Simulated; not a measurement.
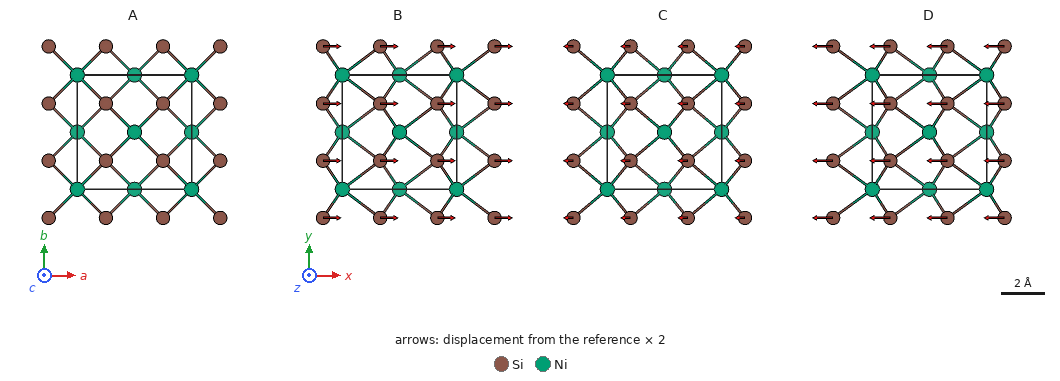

Crystalline Si₂Ni (Fm-3m): the whole Si sublattice is shifted rigidly, along Cartesian [1 0 0], all else fixed. The picture is a ball-and-stick view of the conventional cell (4 times the calculation's cell), seen along the c axis. Red arrows: displacements from the reference. Lengths and directions refer to the drawn axes.

Method: DFT PBEsol, scalar-relativistic, plane waves, PAW. Set-up: plane-wave cutoff 420 eV; k-point mesh 16 × 16 × 16; occupations gaussian; smearing width 0.15 eV; no spin polarisation. Energies (free energies at the smearing named) are counted from the relaxed crystal.

Order these geometries by energy, lowest first.

Answer. Lowest first: A (the displacement 0.00 Å, 0 meV/cell), C (the displacement −0.25 Å, 317 meV/cell), B (the displacement 0.4375 Å, 958 meV/cell), D (the displacement −0.50 Å, 1240 meV/cell). Over the whole scan: the lowest computed point lies at the displacement 0.00 Å (0 meV/cell). The curvature at zero is about 10 eV/Å² per cell. The well is symmetric. At the highest point the shortest interatomic distance is 2.09 Å, against 2.33 Å in the reference. The distortion takes the space group from Fm-3m to I4mm.

Time and hardware: 6 of the runs behind this (PBEsol single point; inputs of 3 atoms) took 5.3 to 25 s of wall time each (median 20 s), on one thread of Intel Xeon Platinum 8259CL (Skylake/Cascade Lake). Launch command: `dft run input.yaml --threads 1 --pin off --max-ram 2560MiB --backend cpu --events-out ev --progress --plain --runs-dir out`. The hosts were shared with other jobs. The program was a development build.
